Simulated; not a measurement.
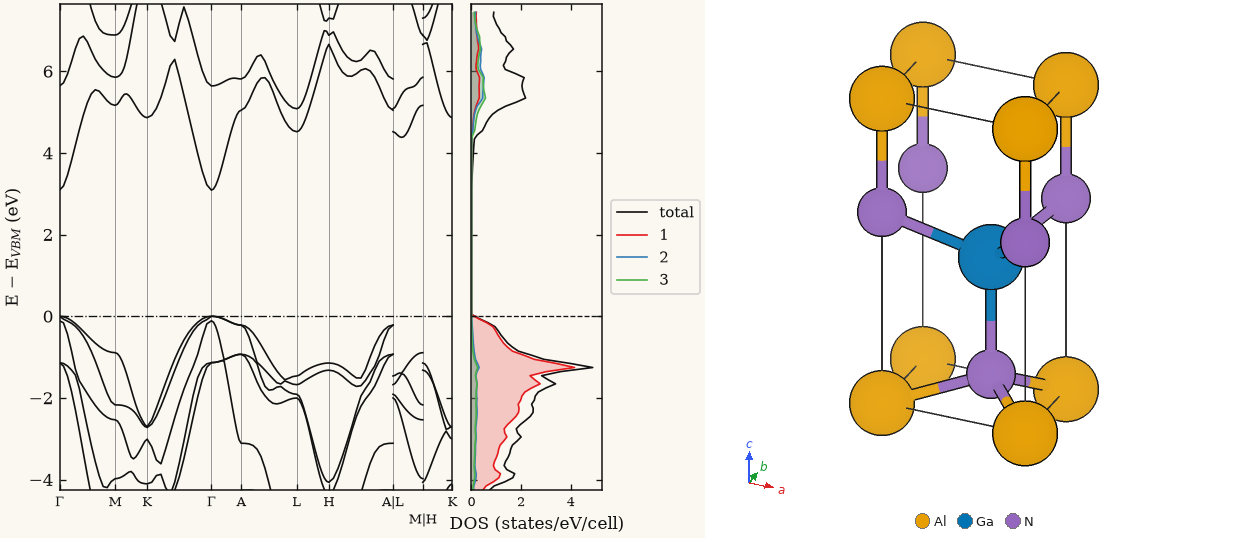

Band structure and density of states, beside the structure. Energies are counted from the top of the valence band. The partial curves are projected on Löwdin-orthogonalised atomic shells.

Calculation on AlGaN2, space group P3m1 (No. 156), 4 atoms in the cell; a = 3.12 Å, b = 3.12 Å, c = 5.05 Å, α = 90.00°, β = 90.00°, γ = 120.00°.

Level of theory: DFT LDA, scalar-relativistic, plane waves, PAW, no spin polarisation, 12×12×6 k mesh, Gaussian smearing of 0.02 eV.

> The numbered curves are projections. Which is which? The candidates: Al 3p, Ga 4p, N 2p.

1 is N 2p; 2 is Ga 4p; 3 is Al 3p.

> Read off the fundamental gap and say whether it is direct.

The bands leave a gap. The gap along this path is 3.09 eV and direct: both edges lie at Γ.

Timing: the LDA single point behind this (4 atoms in its input) took 3.1 min of wall time on one thread of AMD EPYC (Zen 3), with a peak memory of 0.45 GiB. The host was shared, so the time is rough. The program was a development build.
